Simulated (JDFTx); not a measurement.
# GaSb (F-43m) in JDFTx: convergence with rho ratio

Aim: find how far rho ratio must go before the results for GaSb settle, at RPBE. This setting moves, with any that are tied to it; all else stays.

All numbers are computed with JDFTx 1.7.0 (patched build); they aren't measurements. Logs are shortened: lines on timing, memory, paths and dates and some standing lists are left out, and cuts for length are marked. The log counts tension as positive stress, the text compression.

## 1. The structure

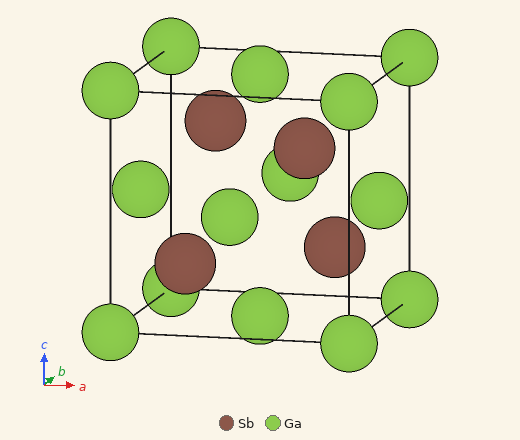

The structure, seen slightly off an axis (antimony brown, gallium green).

## 2. With rho ratio 4

GaSb.in

```
lattice \
    0.0000000000     5.7806722152     5.7806722152 \
    5.7806722152     0.0000000000     5.7806722152 \
    5.7806722152     5.7806722152     0.0000000000
coords-type Cartesian
ion Sb     8.6710083228     8.6710083228     8.6710083228 1
ion Ga     0.0000000000     0.0000000000     0.0000000000 1

ion-species pseudo/Sb.upf
ion-species pseudo/Ga.upf
elec-cutoff 57
elec-ex-corr gga-x-rpbe gga-c-pbe
kpoint-folding 6 6 6
elec-smearing Fermi 0.0018374661
elec-n-bands 30
electronic-SCF nIterations 100 energyDiffThreshold 1e-09
electronic-minimize nIterations 30 energyDiffThreshold 1e-7
forces-output-coords Cartesian

dump-name run.$VAR
dump End Ecomponents EigStats BandEigs Kpoints Forces Stress
```

Potentials or basis: PseudoDojo-SR-PBE-0.5-stringent with smoothed tails.

Started as:

```bash
$ jdftx -c 1 -i GaSb.in -o GaSb.out
```

Run time: 77 s. Hardware: 1 thread of Intel Xeon 6975P-C (Granite Rapids), shared host; peak memory 0.2 GiB.

Results (log left out):

```yaml
Free_energy: -13227.5854 eV
Pressure: 4.1 GPa
Band_gap_on_the_k_mesh: 0.17 eV, direct
Loewdin_charges: Sb +0.24; Ga -0.20 e
```

## 3. With rho ratio 5

Changes to GaSb.in since step 2:

```diff
@@ -10,3 +10,3 @@
 ion-species pseudo/Ga.upf
-elec-cutoff 57
+elec-cutoff 57 285
 elec-ex-corr gga-x-rpbe gga-c-pbe
```

Potentials or basis: PseudoDojo-SR-PBE-0.5-stringent with smoothed tails.

Started as:

```bash
$ jdftx -c 1 -i GaSb.in -o GaSb.out
```

Wall time 1.9 min (1 thread of Intel Xeon 6975P-C (Granite Rapids), shared host); peak memory 0.2 GiB.

It converged, with:

| Property | Result |
| --- | --- |
| Free energy | -13227.5796 eV |
| Pressure | 3.9 GPa |
| Band gap on the k mesh | 0.17 eV, direct |
| Loewdin charges | Sb +0.24; Ga -0.20 e |

## 4. With rho ratio 6

Changes to GaSb.in since step 3:

```diff
@@ -10,3 +10,3 @@
 ion-species pseudo/Ga.upf
-elec-cutoff 57 285
+elec-cutoff 57 342
 elec-ex-corr gga-x-rpbe gga-c-pbe
```

Started as:

```bash
$ jdftx -c 1 -i GaSb.in -o GaSb.out
```

Run time: 96 s. Hardware: 1 thread of Intel Xeon 6975P-C (Granite Rapids), shared host; peak memory 0.22 GiB.

It converged, with:

```yaml
Free_energy: -13227.5791 eV
Pressure: 4.0 GPa
Band_gap_on_the_k_mesh: 0.17 eV, direct
Loewdin_charges: Sb +0.24; Ga -0.20 e
```

## 5. With rho ratio 8

Changes to GaSb.in since step 4:

```diff
@@ -10,3 +10,3 @@
 ion-species pseudo/Ga.upf
-elec-cutoff 57 342
+elec-cutoff 57 456
 elec-ex-corr gga-x-rpbe gga-c-pbe
```

Started as:

```bash
$ jdftx -c 1 -i GaSb.in -o GaSb.out
```

Wall time 93 s (1 thread of Intel Xeon 6975P-C (Granite Rapids), shared host); peak memory 0.26 GiB.

The run converged. Its results:

* Free energy: -13227.5804 eV
* Pressure: 4.0 GPa
* Band gap on the k mesh: 0.17 eV, direct
* Loewdin charges: Sb +0.24; Ga -0.20 e

## 6. With rho ratio 10

Changes to GaSb.in since step 5:

```diff
@@ -10,3 +10,3 @@
 ion-species pseudo/Ga.upf
-elec-cutoff 57 456
+elec-cutoff 57 570
 elec-ex-corr gga-x-rpbe gga-c-pbe
```

Potentials or basis: PseudoDojo-SR-PBE-0.5-stringent with smoothed tails.

Started as:

```bash
$ jdftx -c 1 -i GaSb.in -o GaSb.out
```

Standard output:

```text
*************** JDFTx 1.7.0 (patched build) ***************

Input parsed successfully to the following command list (including defaults):
[... the input with its defaults ...]

---------- Setting up symmetries ----------

Found 48 point-group symmetries of the bravais lattice
Found 24 space-group symmetries with basis
Applied RMS atom displacement 3.49684e-16 bohrs to make symmetries exact.

---------- Initializing the Grid ----------
R =
[            0      5.78067      5.78067  ]
[      5.78067            0      5.78067  ]
[      5.78067      5.78067            0  ]
unit cell volume = 386.336
G =
[  -0.543465   0.543465   0.543465  ]
[   0.543465  -0.543465   0.543465  ]
[   0.543465   0.543465  -0.543465  ]
Minimum fftbox size, Smin = [  88  88  88  ]
Chosen fftbox size, S = [  90  90  90  ]

---------- Initializing tighter grid for wavefunction operations ----------
R =
[            0      5.78067      5.78067  ]
[      5.78067            0      5.78067  ]
[      5.78067      5.78067            0  ]
unit cell volume = 386.336
G =
[  -0.543465   0.543465   0.543465  ]
[   0.543465  -0.543465   0.543465  ]
[   0.543465   0.543465  -0.543465  ]
Minimum fftbox size, Smin = [  56  56  56  ]
Chosen fftbox size, S = [  56  56  56  ]

---------- Exchange Correlation functional ----------
Initialized LibXC exchange functional 'Hammer, Hansen, and Norskov'
Initialized LibXC correlation functional 'Perdew, Burke & Ernzerhof'

---------- Setting up pseudopotentials ----------
Width of ionic core gaussian charges (only for fluid interactions / plotting) set to 0

Reading pseudopotential file 'pseudo/Sb.upf':
  'Sb' pseudopotential, 'PBE' functional
  Generated using ONCVPSP code by D. R. Hamann
  23 valence electrons, 5 orbitals, 6 projectors, 1001 radial grid points, with lMax = 2
    4S    l: 0   occupation:  2.0   eigenvalue: -5.469560
    4P    l: 1   occupation:  6.0   eigenvalue: -3.740608
    4D    l: 2   occupation: 10.0   eigenvalue: -1.231384
    5S    l: 0   occupation:  2.0   eigenvalue: -0.471527
    5P    l: 1   occupation:  3.0   eigenvalue: -0.177427
  Core radius for overlap checks: 1.43 bohrs.

Reading pseudopotential file 'pseudo/Ga.upf':
  'Ga' pseudopotential, 'PBE' functional
  Generated using ONCVPSP code by D. R. Hamann
  21 valence electrons, 5 orbitals, 6 projectors, 1001 radial grid points, with lMax = 2
    3S    l: 0   occupation:  2.0   eigenvalue: -5.443529
    3P    l: 1   occupation:  6.0   eigenvalue: -3.633012
    3D    l: 2   occupation: 10.0   eigenvalue: -0.703915
    4S    l: 0   occupation:  2.0   eigenvalue: -0.328859
    4P    l: 1   occupation:  1.0   eigenvalue: -0.094784
  Core radius for overlap checks: 1.46 bohrs.

Initialized 2 species with 2 total atoms.

Folded 1 k-points by 6x6x6 to 216 k-points.

---------- Setting up k-points, bands, fillings ----------
Adding inversion symmetry to k-mesh for non-inversion-symmetric unit cell.
Reduced to 16 k-points under symmetry.
Computing the number of bands and number of electrons
Calculating initial fillings.
nElectrons:  44.000000   nBands: 30   nStates: 16

----- Setting up reduced wavefunction bases (one per k-point) -----
average nbasis = 7940.745 , ideal nbasis = 7940.929

---------- Setting up ewald sum ----------
Optimum gaussian width for ewald sums = 2.625481 bohr.
Real space sum over 1331 unit cells with max indices [  5  5  5  ]
Reciprocal space sum over 2197 terms with max indices [  6  6  6  ]

---------- Allocating electronic variables ----------
Initializing wave functions:  linear combination of atomic orbitals
Note: number of bands (30) exceeds available atomic orbitals (26)
Sb pseudo-atom occupations:   s ( 2 2 )  p ( 6 3 )  d ( 10 )
Ga pseudo-atom occupations:   s ( 2 2 )  p ( 6 1 )  d ( 10 )
	FillingsUpdate:  mu: +0.358933001  nElectrons: 44.000000
LCAOMinimize: Iter:   0  F: -486.0696791352319224  |grad|_K:  5.830e-04  alpha:  1.000e+00
	FillingsUpdate:  mu: +0.356617624  nElectrons: 44.000000
LCAOMinimize: Iter:   1  F: -486.0709174044105794  |grad|_K:  7.069e-05  alpha:  5.081e-01  linmin:  2.442e-03  cgtest: -3.781e-03
	FillingsUpdate:  mu: +0.357154082  nElectrons: 44.000000
LCAOMinimize: Iter:   2  F: -486.0709482454016097  |grad|_K:  7.116e-06  alpha:  8.545e-01  linmin: -1.082e-02  cgtest:  1.112e-01
LCAOMinimize: Encountered beta<0, resetting CG.
	FillingsUpdate:  mu: +0.357137354  nElectrons: 44.000000
LCAOMinimize: Iter:   3  F: -486.0709486086684024  |grad|_K:  8.822e-07  alpha:  9.964e-01  linmin: -2.606e-04  cgtest:  2.606e-03
	FillingsUpdate:  mu: +0.357144487  nElectrons: 44.000000
LCAOMinimize: Iter:   4  F: -486.0709486125951457  |grad|_K:  2.634e-07  alpha:  7.003e-01  linmin: -2.269e-05  cgtest: -6.760e-04
LCAOMinimize: Converged (|Delta F|<1.000000e-06 for 2 iters).

-------- Electronic minimization -----------
Will mix electronic density at each iteration.
	FillingsUpdate:  mu: +0.357144487  nElectrons: 44.000000
	FillingsUpdate:  mu: +0.350438880  nElectrons: 44.000000
SCF: Cycle:  0   F: -486.103303360011125   dF: -3.235e-02   |Residual|: 4.311e-02   |deigs|: 6.368e-02
	FillingsUpdate:  mu: +0.354247239  nElectrons: 44.000000
SCF: Cycle:  1   F: -486.104346450265041   dF: -1.043e-03   |Residual|: 2.298e-02   |deigs|: 1.004e-02
	FillingsUpdate:  mu: +0.358760057  nElectrons: 44.000000
SCF: Cycle:  2   F: -486.104568455818026   dF: -2.220e-04   |Residual|: 6.873e-03   |deigs|: 7.305e-03
	FillingsUpdate:  mu: +0.359908566  nElectrons: 44.000000
SCF: Cycle:  3   F: -486.104588834865581   dF: -2.038e-05   |Residual|: 2.423e-03   |deigs|: 1.346e-03
	FillingsUpdate:  mu: +0.360328696  nElectrons: 44.000000
SCF: Cycle:  4   F: -486.104594743103348   dF: -5.908e-06   |Residual|: 1.293e-03   |deigs|: 9.287e-04
	FillingsUpdate:  mu: +0.360596394  nElectrons: 44.000000
SCF: Cycle:  5   F: -486.104598776931823   dF: -4.034e-06   |Residual|: 5.916e-04   |deigs|: 4.175e-04
	FillingsUpdate:  mu: +0.360636746  nElectrons: 44.000000
SCF: Cycle:  6   F: -486.104599064460103   dF: -2.875e-07   |Residual|: 2.581e-04   |deigs|: 1.631e-04
	FillingsUpdate:  mu: +0.360669366  nElectrons: 44.000000
SCF: Cycle:  7   F: -486.104599206300179   dF: -1.418e-07   |Residual|: 9.051e-05   |deigs|: 1.062e-04
	FillingsUpdate:  mu: +0.360667783  nElectrons: 44.000000
SCF: Cycle:  8   F: -486.104599218510771   dF: -1.221e-08   |Residual|: 3.800e-05   |deigs|: 3.240e-05
	FillingsUpdate:  mu: +0.360669628  nElectrons: 44.000000
SCF: Cycle:  9   F: -486.104599224785090   dF: -6.274e-09   |Residual|: 1.912e-05   |deigs|: 1.040e-05
	FillingsUpdate:  mu: +0.360670609  nElectrons: 44.000000
SCF: Cycle: 10   F: -486.104599226095218   dF: -1.310e-09   |Residual|: 7.665e-06   |deigs|: 7.905e-06
	FillingsUpdate:  mu: +0.360670201  nElectrons: 44.000000
SCF: Cycle: 11   F: -486.104599226524670   dF: -4.295e-10   |Residual|: 1.851e-06   |deigs|: 5.439e-06
	FillingsUpdate:  mu: +0.360670246  nElectrons: 44.000000
SCF: Cycle: 12   F: -486.104599226673599   dF: -1.489e-10   |Residual|: 1.613e-06   |deigs|: 4.378e-06
SCF: Converged (|Delta E|<1.000000e-09 for 2 iters).

Setting wave functions to eigenvectors of Hamiltonian

# Stress tensor in Cartesian coordinates [Eh/a0^3]:
[ -0.000134145            0            0  ]
[            0 -0.000134145            0  ]
[            0            0 -0.000134145  ]

# Ionic positions in cartesian coordinates:
ion Sb   8.671008322800001   8.671008322800001   8.671008322800001 1
ion Ga  -0.000000000000000   0.000000000000000   0.000000000000000 1

# Forces in Cartesian coordinates:
force Sb  -0.000000000000000   0.000000000000000  -0.000000000000000 1
force Ga   0.000000000000000  -0.000000000000000  -0.000000000000000 1

# Energy components:
   Eewald =     -225.8381968625747049
       EH =      205.9605179211583845
     Eloc =     -558.3302557630812544
      Enl =      -68.8362878348564493
      Exc =      -60.6635398237612691
 Exc_core =       15.3073808315178095
       KE =      206.2958070679155185
-------------------------------------
     Etot =     -486.1045744636820132
       TS =        0.0000247629915924
-------------------------------------
        F =     -486.1045992266735993

IonicMinimize: Iter:   0  F: -486.104599226673599  |grad|_K:  2.923e-36
IonicMinimize: Converged (|grad|_K<1.000000e-04).

#--- Lowdin population analysis ---
# oxidation-state Sb +0.245
# oxidation-state Ga -0.202

Dumping 'run.eigStats' ...
	eMin: -4.937968 at state 0 ( [ +0.000000 +0.000000 +0.000000 ] spin 0 )
	HOMO: +0.356294 at state 0 ( [ +0.000000 +0.000000 +0.000000 ] spin 0 )
	mu  : +0.360670
	LUMO: +0.362664 at state 0 ( [ +0.000000 +0.000000 +0.000000 ] spin 0 )
	eMax: +0.828610 at state 9 ( [ +0.000000 +0.333333 +0.333333 ] spin 0 )
	HOMO-LUMO gap: +0.006370
	Optical gap  : +0.006370 at state 0 ( [ +0.000000 +0.000000 +0.000000 ] spin 0 )
Done!
```

Wall time 1.9 min (1 thread of Intel Xeon 6975P-C (Granite Rapids), shared host); peak memory 0.36 GiB.

What came out:

| Property | Result |
| --- | --- |
| Free energy | -13227.5800 eV |
| Pressure | 3.9 GPa |
| Band gap on the k mesh | 0.17 eV, direct |
| Loewdin charges | Sb +0.24; Ga -0.20 e |

## 7. Result

| rho ratio | energy less the tightest run, at zero smearing (meV/atom) | pressure (GPa) | SCF cycles | CPU time (s) | peak memory (GiB) |
| --- | --- | --- | --- | --- | --- |
| 4 | -2.69 | 4.10 | 13 | 77 | 0.2 |
| 5 | 0.19 | 3.89 | 13 | 120 | 0.2 |
| 6 | 0.46 | 3.98 | 13 | 96 | 0.22 |
| 8 | -0.21 | 3.95 | 13 | 93 | 0.26 |
| 10 | 0.00 | 3.95 | 13 | 110 | 0.36 |

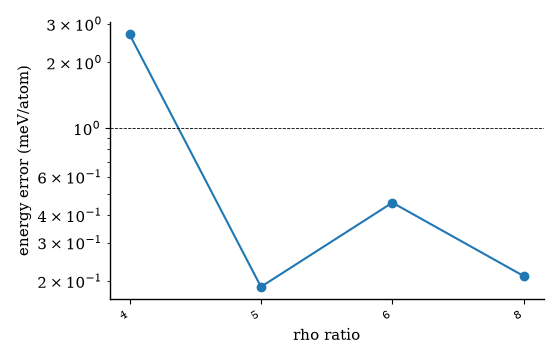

Size of the energy error against the tightest run, which is left out; errors under 0.01 meV/atom are drawn at 0.01, and the dashed line marks 1 meV/atom.

Against the tightest run, the energy stays within 1 meV/atom from 5 on; the pressure stays within 0.1 GPa from 5 on. The tightest run that finished is the yardstick and may itself not be fully converged.

Caveats: the potentials were made for another functional, which shifts forces and pressure; spin-orbit coupling is left out, which moves the levels of the heavy elements.
